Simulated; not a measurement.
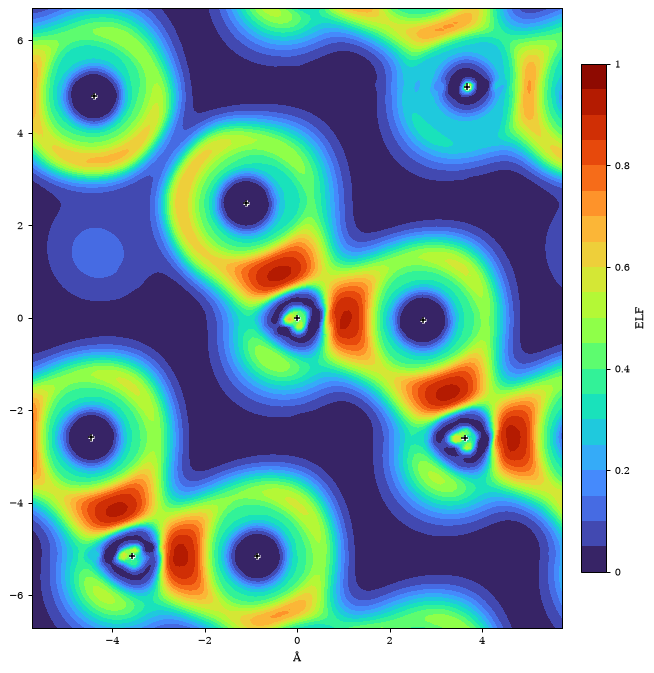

The ELF on a plane through atoms (crosses mark nuclei in the plane).

Method: DFT PBE, scalar-relativistic, plane waves, PAW.

Candidates:
A. SnAu (slab), a = 4.41 Å, b = 5.67 Å, c = 25.19 Å, α = 90.00°, β = 90.00°, γ = 90.00°. 
B. Al$_{15}$Ga$_{4}$Sb$_{20}$ (cell with a defect), a = 10.78 Å, b = 10.78 Å, c = 11.64 Å, α = 89.99°, β = 72.03°, γ = 70.50°. The program warned that a starting moment wasn't kept; spin-polarised.

Question: Which system is this?

Answer: Candidate B: Al$_{15}$Ga$_{4}$Sb$_{20}$ on the (101) plane of the calculation cell, which holds Al, Ga and Sb. Al–Sb (2.71 Å): the ELF is about 0.85 at the midpoint.

Time and hardware: of two timed runs behind this (PBE relaxation), the shorter needed 6.3 min of wall time and the longer 17 min, on 2 to 4 threads of Arm Neoverse V2. Shared hosts; development build.
